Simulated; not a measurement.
A periodic structure is given below.

```
CELL_PARAMETERS angstrom
3.03987 0.00000 0.00000
0.00000 3.03987 0.00000
0.00000 0.00000 3.03987
ATOMIC_POSITIONS crystal
Ru 0.00000 0.00000 0.00000
Ru 0.50000 0.50000 0.50000
```

### Summarise the structure in words.

The element is ruthenium. Its lattice is body-centred cubic, its space group Im-3m (No. 229). The arrangement is known as body-centred cubic (W type). The cell holds two atoms. Ru is linked to eight Ru in a cubic arrangement at 2.63 Å. Some metal-metal contacts may not be counted. The bonds build a three-dimensional framework.

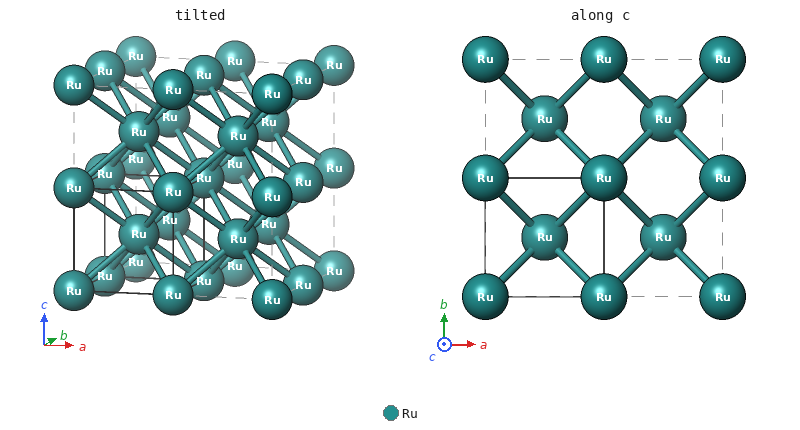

Ball-and-stick drawing of the structure, looking slightly off an axis and along the c axis. Shown are 2×2×2 repeats of the conventional unit cell, one of them outlined in solid lines. Colours: ruthenium teal.

Origin of the cell: a structure as deposited in the Crystallography Open Database. The cell was then strained or its atoms displaced on purpose. The program was used for an electronic-structure calculation on it.

Run time: the PBE single point behind this took 10 s on one thread (processor not recorded). The program was a development build.
